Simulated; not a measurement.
# Calculations on Al16P15

## 1. Relaxation

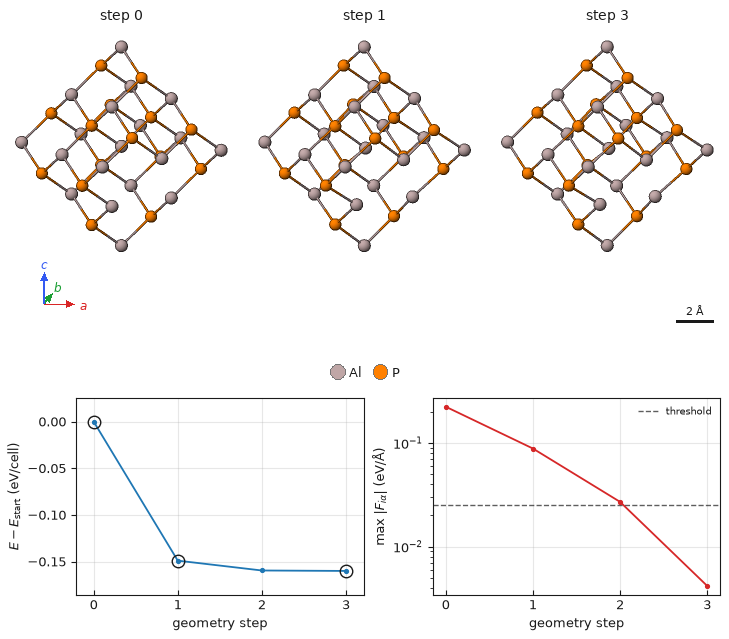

Frames of a relaxation of a defect cell of composition Al16P15, marked on the history of the run. Style: ball-and-stick. Shown: the atoms within 5.8 Å of the atom that moves most (axes of the conventional cell (2 times the calculation's cell) (origin shifted)), slightly off an axis. Lengths and directions refer to the drawn axes.

Case: P vacancy (site c), charge +0, atoms relaxed at the host's cell.

Computed with DFT PBE, scalar-relativistic, plane waves, PAW.

The input:
```yaml
crystal:
  lattice:
    - [-5.5073398843, 5.5073398843, -5.5073398843]
    - [5.5073398843, -5.5073398843, -5.5073398843]
    - [-5.5073398843, -5.5073398843, 5.5073398843]
  atoms:
    - { symbol: Al, position: [0.5, 0.25, 0.25], spin: 0.25 }
    - { symbol: Al, position: [0.25, 0.25, 0.5] }
    - { symbol: Al, position: [0.0, 0.25, 0.75] }
    - { symbol: Al, position: [0.75, 0.0, 0.25], spin: 0.25 }
    - { symbol: Al, position: [0.75, 0.25, 0.0] }
    - { symbol: Al, position: [0.5, 0.0, 0.5], spin: 0.25 }
    - { symbol: Al, position: [0.25, 0.0, 0.75] }
    - { symbol: Al, position: [0.0, 0.75, 0.25] }
    - { symbol: Al, position: [1.0, 1.0, 1.0] }
    - { symbol: Al, position: [0.75, 0.75, 0.5] }
    - { symbol: Al, position: [0.5, 0.75, 0.75] }
    - { symbol: Al, position: [0.25, 0.5, 0.25] }
    - { symbol: Al, position: [0.25, 0.75, 0.0], spin: 0.25 }
    - { symbol: Al, position: [0.0, 0.5, 0.5] }
    - { symbol: Al, position: [0.75, 0.5, 0.75] }
    - { symbol: Al, position: [0.5, 0.5, 0.0] }
    - { symbol: P, position: [0.25, 0.0, 0.5] }
    - { symbol: P, position: [0.0, 0.0, 0.75] }
    - { symbol: P, position: [0.75, 0.75, 0.25] }
    - { symbol: P, position: [0.75, 0.0, 0.0] }
    - { symbol: P, position: [0.5, 0.75, 0.5] }
    - { symbol: P, position: [0.25, 0.75, 0.75] }
    - { symbol: P, position: [0.0, 0.5, 0.25] }
    - { symbol: P, position: [0.0, 0.75, 0.0] }
    - { symbol: P, position: [0.75, 0.5, 0.5] }
    - { symbol: P, position: [0.5, 0.5, 0.75] }
    - { symbol: P, position: [0.25, 0.25, 0.25] }
    - { symbol: P, position: [0.25, 0.5, 0.0] }
    - { symbol: P, position: [0.0, 0.25, 0.5] }
    - { symbol: P, position: [0.75, 0.25, 0.75] }
    - { symbol: P, position: [0.5, 0.25, 0.0] }
  host:
    lattice:
      - [0.0, 2.7536699422, 2.7536699422]
      - [2.7536699422, 0.0, 2.7536699422]
      - [2.7536699422, 2.7536699422, 0.0]
    atoms:
      - { symbol: Al, position: [0.0, 0.0, 0.0] }
      - { symbol: P, position: [0.75, 0.75, 0.75] }
basis:
  ecutwfc: 420
  xc_grid: 2
kpoints:
  mp_grid: { grid: [2, 2, 2], shift: [0.5, 0.5, 0.5] }
hamiltonian:
  xc: pbe
scf:
  occupations: { method: gaussian, width: 0.01 }
output:
  forces: true
  stress: false
  eigenvalues: true
  populations: true
  charged_corrections:
    defect_position: [0.5, 0.0, 0.25]
    epsilon: [[10.3826, 0.0, 0.0], [0.0, 10.3826, 0.0], [0.0, 0.0, 10.3826]]
  write_density: true
  write_potential: true
  elf: true
  volumetric_format: npy
magnetization:
  spin_polarized: true
relax:
  adjacent_minimum: "off"
  f_tol: 0.025
  max_steps: 45
```

Command:
```bash
dft run input.yaml --threads 4 --pin off --max-ram 6144MiB --backend cpu --events-out ev --progress --plain --runs-dir out
```

> Describe the path.

Over 3 geometry steps the energy falls by 0.160 eV per cell of the calculation. The largest force component goes from 0.22 to 0.0042 eV/Å. The largest moves, 0.16 Å, are those of Al1, Al4, Al6 and Al13. Al4 goes along [1 −1 −1]. By element the largest moves are Al 0.16 Å, P 0.04 Å. The lattice vectors keep their values. Some distances before and after: Al12–P27 2.385 → 2.408 Å, Al10–P18 2.385 → 2.401 Å. Bond angles that change, for instance: Al4–P19–Al8 109.5° → 112.9°, P19–Al4–P20 109.5° → 106.2°. The run took 52 s on 4 threads of Arm Neoverse V1, on a shared host, peak memory 1.4 GiB. From step 0 to 1: Al atoms move most (0.13 Å), energy −0.149 eV per cell of the calculation. From step 1 to 3: Al atoms move most (0.03 Å), energy −11.0 meV per cell of the calculation.

## 2. Relaxation

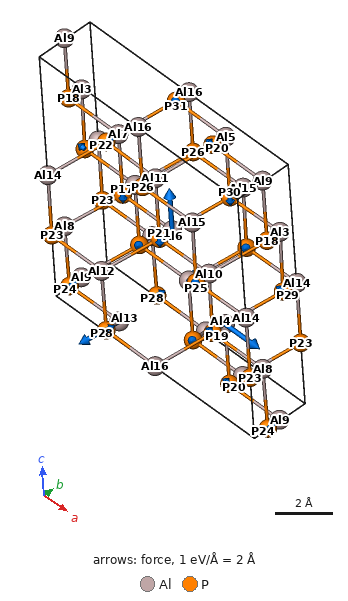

Starting geometry of a defect cell of composition Al16P15 (cell charge +2) with the computed forces as blue arrows. A ball-and-stick model of the cell of the calculation (origin shifted), seen slightly off an axis.

Case: P vacancy (site c), charge +2, atoms relaxed at the host's cell.

All numbers below come from DFT PBE, scalar-relativistic, plane waves, PAW. (plane-wave cutoff 420 eV; k-point mesh 2 × 2 × 2; occupations gaussian; smearing width 0.01 eV; mesh shifted by (0.5, 0.5, 0.5); collinear spin; atoms relaxed in a fixed cell; force threshold 0.025 eV/Å; at most 45 steps)

What follows when this structure is relaxed?

It isn't relaxed: the largest force vector, on Al atoms, is 0.85 eV/Å. The atoms end up moving mostly along the starting forces (cosine between the two patterns 0.86). The energy falls by 0.551 eV per cell of the calculation in 3 accepted moves (4 points after the start). Largest force component: 0.49 eV/Å at the start, 0.014 eV/Å at the end. 1 step only repeated the SCF at the same geometry. The largest moves, 0.31 Å, are those of Al atoms. Largest moves by element: Al 0.31 Å, P 0.04 Å. The cell stays as it was. Among the contacts that change: Al–P 2.381 → 2.335 Å, Al–P 2.393 → 2.365 Å, Al–P 2.406 → 2.398 Å. Among the angles between lasting bonds that change: Al–P–Al 109.8° → 102.4°, P–Al–P 109.2° → 115.4°, Al–P–Al 110.1° → 112.2°. The run took 2.7 min on 4 threads of Arm Neoverse V1 (shared host), peak memory 1.5 GiB.

Limits of the set-up: the cell is charged, on a uniform background, and energies carry no finite-size correction.

## 3. Defect

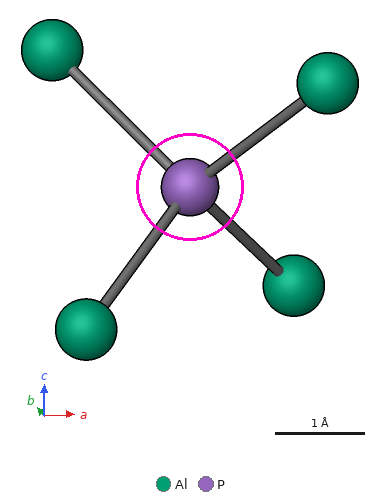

Perfect AlP. A ball-and-stick model of the atoms within 3.8 Å of one point, seen from a free direction.

Theory: DFT PBE, scalar-relativistic, plane waves, PAW. Set-up: plane-wave cutoff 420 eV; k-point mesh 2 × 2 × 2; occupations gaussian; smearing width 0.01 eV; mesh shifted by (0.5, 0.5, 0.5); collinear spin. The cell is small and the k-mesh coarse, so the numbers are rough. The axes drawn are those of the host's conventional cell.

A phosphorus atom is taken out (a vacancy) at the ringed place, in charge state 0. The supercell has 32 sites, and the atoms are relaxed at the host's cell.

**How do the neighbours respond?**

Around the empty P site the host had 4 Al at 2.38 Å; after relaxation the nearest atoms are 4 Al at 2.22 Å. Of the host's atoms, an aluminium atom moves furthest from its site, by 0.16 Å. Relaxing the atoms from the host's sites lowers the energy by 0.16 eV. At a tolerance of 0.02 Å the relaxed supercell has space group I-43m.

The relaxed defect, seen from the same direction:

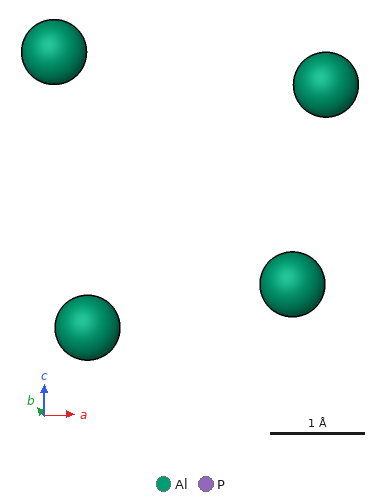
